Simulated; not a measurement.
The structure in question:

```
N Ga C H
1.0
     3.18258    0.00000    0.00000
    -1.59129    2.75619    0.00000
     0.00000    0.00000   28.51796
N Ga C H
4 4 1 1
Direct
  0.33333 0.66667 0.30603
  0.66667 0.33333 0.39694
  0.33333 0.66667 0.48719
  0.66667 0.33333 0.57800
  0.66667 0.33333 0.32846
  0.33333 0.66667 0.41938
  0.66667 0.33333 0.51098
  0.33333 0.66667 0.60808
  0.00000 0.00000 0.65490
  0.00000 0.00000 0.69397
```

Characterise the structure given above.

Formula: Ga$_{4}$HCN$_{4}$. It has 10 atoms to the cell (4 Ga, 1 H, 1 C, 4 N). Around each C lie three Ga and one H (2.27 Å to Ga, 1.11 Å to H). Around each H lies one C at 1.11 Å. Counting atoms within bonding range gives coordination numbers of Ga 4 to 6 (mean 4.5) and N 3 to 4 (mean 3.8). The contacts within bonding distance build Ga4HCN4 layers parallel to (001).

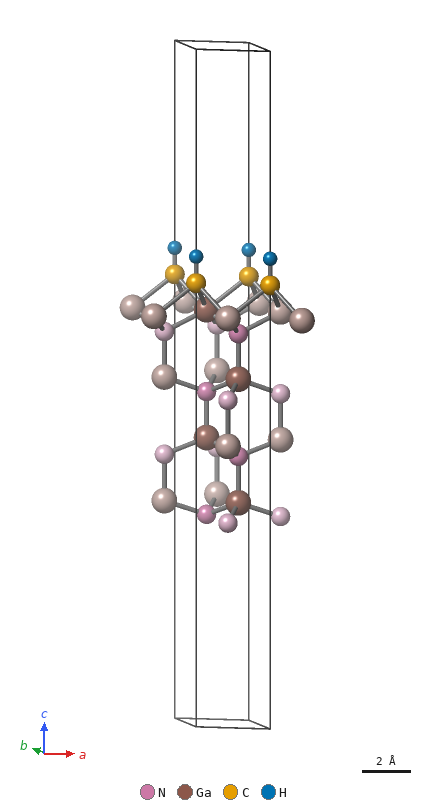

Ball-and-stick drawing of the structure, looking slightly off an axis. The simulation cell is outlined; an atom on or near a face, edge or corner is repeated at each equivalent position. Atoms outside the box are added where they are bonded to one inside, in fainter colours. Colours: gallium brown, hydrogen blue, carbon orange, nitrogen pink.

The structure was taken from a structure based on an entry of the Crystallography Open Database, from which, or from its relaxed cell, a slab was cut and an adsorbate added. The atoms were relaxed in a fixed cell with DFT PBEsol, scalar-relativistic, plane waves, PAW, but for four held in place.

Some atoms or directions were held in place while the rest relaxed, and force components of up to 1.8 eV/Å remain.

The PBEsol relaxation behind this (10 atoms in its input) took 1.8 min (wall time) on 2 threads of Intel Xeon 6975P-C (Granite Rapids), with a peak memory of 0.7 GiB. The command was `dft run input.yaml --threads 2 --pin off --max-ram 5120MiB --backend cpu --events-out ev --progress --plain --runs-dir out`. The host was shared, and the program was a development build.
